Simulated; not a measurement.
# Al2Cu (P4/mmm): single point with PBEsol

Aim: the single point of Al2Cu with PBEsol.

All numbers are computed with an electronic-structure code; they aren't measurements. Logs are shortened: lines on timing, memory, paths and dates and some standing lists are left out, and cuts for length are marked.

### 1 The cell of the first run

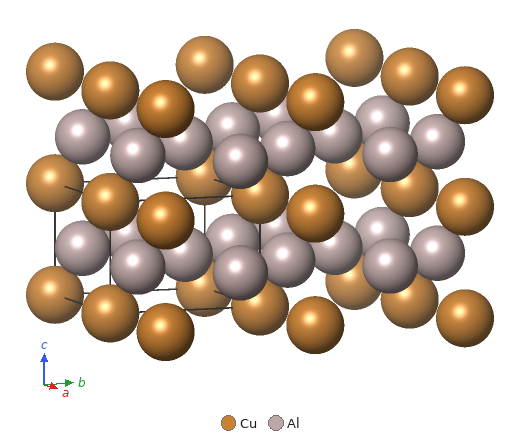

The structure, seen slightly off an axis (copper orange, aluminium light grey).

The cell comes from a database or a generator and needn't be the stable form of this composition.

### 2 Single point, PBEsol (strain_z = 0)

Contents of input.yaml:

```yaml
crystal:
  lattice:
    - [4.105182, 0.0, 0.0]
    - [0.0, 4.105182, 0.0]
    - [0.0, 0.0, 2.891313]
  atoms:
    - { symbol: Cu, position: [0.0, 0.0, 0.0] }
    - { symbol: Al, position: [0.0, 0.5, 0.5] }
    - { symbol: Al, position: [0.5, 0.0, 0.5] }
kpoints:
  mp_grid: { grid: [7, 7, 9] }
scf:
  occupations: { method: fermi_dirac, width: 0.05 }
hamiltonian:
  xc: pbesol
  pseudopotentials: { kind: all_electron, lapw: { basis_error: 0.002 } }
output:
  forces: true
  stress: true
  eigenvalues: true
```

Potentials or basis: all-electron LAPW, scalar-relativistic.

Run with:

```bash
$ dft run input.yaml --threads 2 --pin off --max-ram 8192MiB --backend cpu --events-out ev --progress --plain --runs-dir out
```

The program printed:

```text
Warning: RAYON_NUM_THREADS=2 ignored (pool sized by the plan → 2); use --threads N
LAPW: plane waves up to 7.805 Å⁻¹, error target 2.0e-3 eV per atom; small_component_spin mean_spin; Al in spheres of 1.143 Å, 11 of its electrons in bands, Dirac shells []; Cu in spheres of 1.367 Å, 19 of its electrons in bands, Dirac shells [] (how accurate: hamiltonian.pseudopotentials.lapw.basis_error, Limitations)
Engine: dft, x86_64-unknown-linux-gnu
Pseudopotentials: kind: all_electron
Pseudopotential: Cu, LAPW, valence charge 19, lapw/all_electron/scalar/gaussian/Cu, Koelling and Harmon's equation, gaussian nucleus
Pseudopotential: Al, LAPW, valence charge 11, lapw/all_electron/scalar/gaussian/Al, Koelling and Harmon's equation, gaussian nucleus
Functional definition: PBEsol
  exchange = pbesol_x
  correlation = pbesol_c
Crystal: 3 atoms, lattice volume = 48.726 Å³
Basis set: ecut = 232.10006833638153 eV, 383 PW (Γ), exchange–correlation at level 2
Bands: 25, of which v1, the nominal top of the filled ones, is band 21 counted from 1 (20 counted from 0)
Symmetry: 16 space group operations
Space group: P4/mmm (ITA 123), of the structure as read, at distance tolerance 3.7e-5 Å
k-points: 50 of 441
Non-local potential: Cu, projectors of the file, none
Non-local potential: Al, projectors of the file, none
Initial density: superposition of atomic densities (chi_scale 0.1, normalization cell, long waves kept (reshape's long-wave potential 0.00 eV rms))
Initial wavefunctions: plane waves of lowest kinetic energy (no species holds an atomic orbital)
Functional: x = pbesol(κ = 0.804, μ = 0.12345679012345678), c = pbesol(β = 0.046)
iter 1 solved again at ethr=2.70e-3 eV; its pass at ethr=1.00e-1 eV (dr2=1.11e0 eV) is discarded
SCF iter   1: F=—  HF=-58189.380125 eV  |F-HF|=—  |Δ(HF+E_count)|=         —  Δρ=4.51e-2  dr2=1.11e0  ethr=2.70e-3  ⟨swp⟩=2.0  Hψ=8279  notcnv=0
preconditioner: auto → Kerker (q_TF=auto, 2.651 Å⁻¹)  [metal: Δε(μ)=0.057 eV  Ē_g=7.042 eV  σ=0.050 eV  W_gap=0.28  n_scr=10 (ndim 8)  ℏωp=21.9 eV  f_vac=0.000  D(μ)=1.56/eV (n_scr^D=10)]
SCF iter   2: F=—  HF=-58197.601266 eV  |F-HF|=—  |Δ(HF+E_count)|=    8.22e0  Δρ=5.12e-2  dr2=3.12e0  ethr=2.70e-3  ⟨swp⟩=3.0  Hψ=4252  notcnv=0  recentre
SCF iter   3: F=—  HF=-58187.557455 eV  |F-HF|=—  |Δ(HF+E_count)|=    1.00e1  Δρ=2.23e-2  dr2=6.40e-1  ethr=2.70e-3  ⟨swp⟩=3.0  Hψ=4151  notcnv=0
SCF iter   4: F=—  HF=-58187.183827 eV  |F-HF|=—  |Δ(HF+E_count)|=   3.74e-1  Δρ=1.24e-2  dr2=1.83e-1  ethr=1.56e-3  ⟨swp⟩=2.0  Hψ=3639  notcnv=0
iter 5 solved again at ethr=1.43e-5 eV; its pass at ethr=4.47e-4 eV (dr2=5.85e-3 eV) is discarded
SCF iter   5: F=—  HF=-58187.133239 eV  |F-HF|=—  |Δ(HF+E_count)|=         —  Δρ=2.58e-3  dr2=5.82e-3  ethr=1.43e-5  ⟨swp⟩=2.0  Hψ=6187  notcnv=0
the basis was enlarged: its passes take 2.0 MiB over the memory plan, 2 of 2 planned eigensolver slots
SCF iter   6: F=—  HF=-58187.129319 eV  |F-HF|=—  |Δ(HF+E_count)|=   3.92e-3  Δρ=7.79e-4  dr2=5.56e-4  ethr=1.42e-5  ⟨swp⟩=2.3  Hψ=3439  notcnv=0
SCF iter   7: F=—  HF=-58187.128423 eV  |F-HF|=—  |Δ(HF+E_count)|=   8.96e-4  Δρ=5.12e-4  dr2=3.64e-4  ethr=1.36e-6  ⟨swp⟩=2.8  Hψ=3507  notcnv=0
SCF iter   8: F=—  HF=-58187.128437 eV  |F-HF|=—  |Δ(HF+E_count)|=   1.44e-5  Δρ=4.04e-4  dr2=1.92e-4  ethr=8.87e-7  ⟨swp⟩=2.0  Hψ=3422  notcnv=0
SCF iter   9: F=—  HF=-58187.128298 eV  |F-HF|=—  |Δ(HF+E_count)|=   1.39e-4  Δρ=8.82e-5  dr2=8.63e-6  ethr=4.69e-7  ⟨swp⟩=2.0  Hψ=3421  notcnv=0
SCF iter  10: F=—  HF=-58187.128293 eV  |F-HF|=—  |Δ(HF+E_count)|=   5.74e-6  Δρ=1.77e-5  dr2=2.75e-7  ethr=2.11e-8  ⟨swp⟩=2.1  Hψ=3425  notcnv=0
SCF iter  11: F=—  HF=-58187.128293 eV  |F-HF|=—  |Δ(HF+E_count)|=   1.25e-7  Δρ=6.17e-6  dr2=3.80e-8  ethr=6.70e-10  ⟨swp⟩=2.0  Hψ=3422  notcnv=0
SCF iter  12: F=-58187.128292 eV  HF=-58187.128292 eV  |F-HF|=3.20e-10  |Δ(HF+E_count)|=   3.25e-8  Δρ=8.42e-7  dr2=5.17e-10  ethr=9.28e-11  ⟨swp⟩=2.1  Hψ=3427  notcnv=0
SCF 1 converged in 12 iterations: F = -58187.128292 eV  dr2 = 5.17e-10
SCF converged after 12 iterations
Free energy (F): -58187.128292 eV
Harris-Foulkes:  -58187.128292 eV  (|F-HF|=3.20e-10)
Internal energy: -58187.116060 eV  (E = F + TS)
E sigma→0 (E₀):  -58187.122176 eV
Entropy (-TS):   -0.012232 eV (-4.077 meV/atom)
Fermi energy:    10.490259 eV
--- Per-component energies (eV) ---
  E_band       = -1491.085125
  E_kinetic    = 58977.472039
  E_xc         = -2790.013791
  E_electrostatic = -114374.574308  (all electrons and nuclei)
  E_smearing   = -0.012232  (= −TS)
  E_closure    = 0.000000  (closes the sum)
  E_atoms      = -58174.537537  (free atoms, spherical and without spin; not in F)
  Σ components = -58187.128292   (vs F -58187.128292, Δ=0.00e0)
  Basis errors (estimates in eV, not in F): energy 7.2e-4 per atom: plane waves 6.7e-4 (3.9e-4 summed), levels above the bands 7.6e-38, relativity 4.2e-9, radial functions 4.6e-5, core shells 4.0e-11; eigenvalues (radial functions only) 3.7e-6; not estimated: angular momenta, meshes, grids; target (lapw.basis_error) 2.0e-3; muffin-tin radii Al 1.143 Å, Cu 1.367 Å
--- Forces (eV/Å), atoms counted from 1 ---
  atom   1  Cu    -0.00000000     0.00000000     0.00000000
  atom   2  Al     0.00000000    -0.00000000     0.00000000
  atom   3  Al    -0.00000000     0.00000000     0.00000000
  max |Σ_I F_I| component: 1.23e-30 eV/Å
--- Stress (GPa, compression-positive) ---
       -1.905606       0.000000       0.000000
        0.000000      -1.905606       0.000000
        0.000000       0.000000      -3.260110
  P = ⅓ Tr σ = -2.3571 GPa (-23.571 kbar)
--- Band table (eV; the first three rows and the last of 50) ---
  k-point 0: bands = ["-103.2333", "-92.6980", "-92.6965", "-60.7512", "-60.7512", "-60.7334", "-54.4017", "-54.4017", "-54.3661", "-54.3647", "-54.3555", "-54.3555", "-0.0674", "5.0871", "5.6052", "6.2749", "6.4642", "6.4642", "8.0923", "8.0923", "10.4143", "11.3416", "16.3970", "16.6223", "16.6223"]
  k-point 1: bands = ["-103.2332", "-92.6979", "-92.6964", "-60.7510", "-60.7510", "-60.7349", "-54.4016", "-54.4016", "-54.3673", "-54.3659", "-54.3555", "-54.3555", "0.1565", "5.1626", "5.6875", "6.2604", "6.2604", "6.2959", "8.4789", "8.4789", "10.5373", "11.4732", "13.9239", "16.8199", "16.8199"]
  k-point 2: bands = ["-103.2330", "-92.6977", "-92.6962", "-60.7507", "-60.7507", "-60.7386", "-54.4013", "-54.4013", "-54.3704", "-54.3689", "-54.3553", "-54.3553", "0.8210", "5.3558", "5.8688", "5.9151", "5.9151", "6.3495", "9.3857", "9.3857", "10.9275", "10.9992", "11.9973", "17.3087", "17.3087"]
  k-point 49: bands = ["-103.2326", "-92.6966", "-92.6965", "-60.7501", "-60.7501", "-60.7459", "-54.4054", "-54.3957", "-54.3751", "-54.3751", "-54.3602", "-54.3504", "4.8549", "4.9472", "6.1881", "6.2178", "6.3650", "6.5816", "8.0236", "8.1205", "9.3628", "10.1036", "10.8083", "11.2283", "13.4100"]
```

It took 4.9 s on 2 threads of Intel Xeon 6975P-C (Granite Rapids), shared host; peak memory 0.38 GiB.

What came out:

```
Free energy            : -58187.1283 eV
Pressure               : -2.4 GPa
Band gap on the k mesh : none (metal or under the smearing width)
```

Stress tensor (GPa, compression positive):
```
-1.91  0.00  0.00
 0.00 -1.91  0.00
 0.00  0.00 -3.26
```
